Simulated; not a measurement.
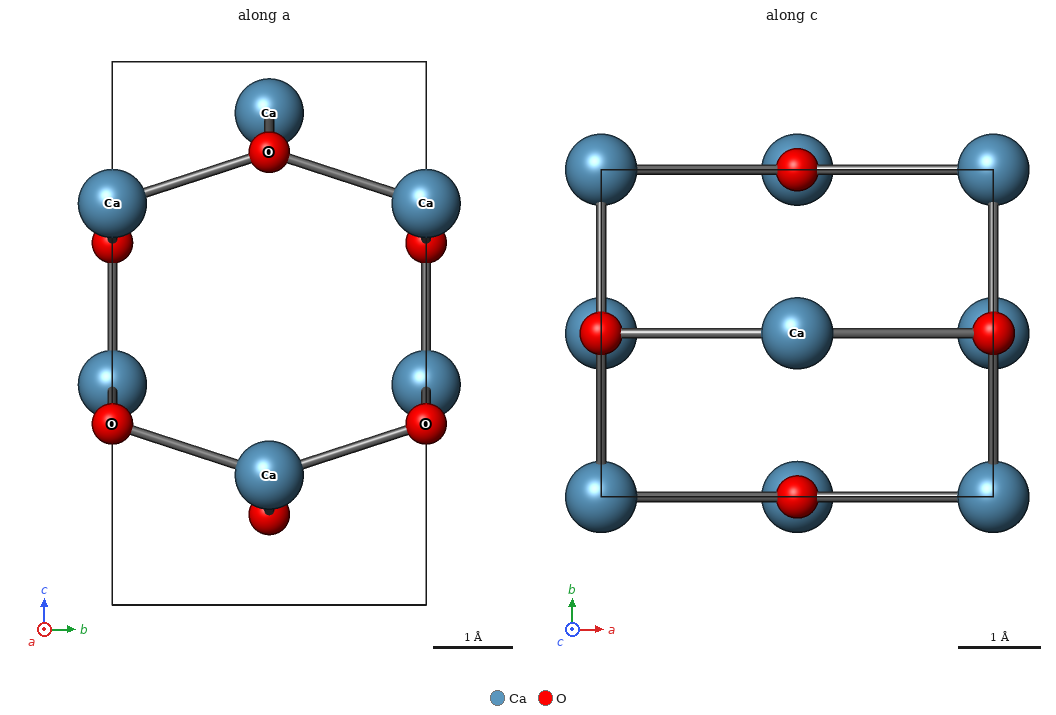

The image is a ball-and-stick drawing of a crystal, viewed along the a axis and along the c axis. The conventional unit cell is outlined; an atom on or near a face, edge or corner is repeated at each equivalent position.

CaO, space group Amm2 (No. 38), a = 4.78 Å, b = 3.99 Å, c = 6.91 Å, α = 90.00°, β = 90.00°, γ = 90.00°.

Theory: DFT PBEsol, scalar-relativistic, plane waves, PAW. Numerical settings: plane-wave cutoff 420 eV, k-points about 0.22 Å⁻¹ apart, Gaussian smearing of 0.05 eV, no spin polarisation.

### Is the electronic structure metallic or gapped?

An insulator at this level, with a gap of 3.03 eV on the k-mesh (the true edges may lie between mesh points, so the gap can be somewhat smaller).

### What is the computed pressure?

The computed pressure is 9.2 GPa (compressed: it would expand). The stress isn't hydrostatic: its largest component is 18.5 GPa in size.

It derives from a structure listed in the Materials Project. The cell was then strained or its atoms displaced on purpose. A calculation with the program used it as input.

At this level of theory the cell isn't at rest (compressed, at 9 GPa and force components up to 6.0 eV/Å), so its distances can differ from those at equilibrium, the more so the softer the solid.

Time and hardware: the PBEsol single point behind this (4 atoms in its input) took 5.1 s on one thread (processor not recorded). The program was a development build.
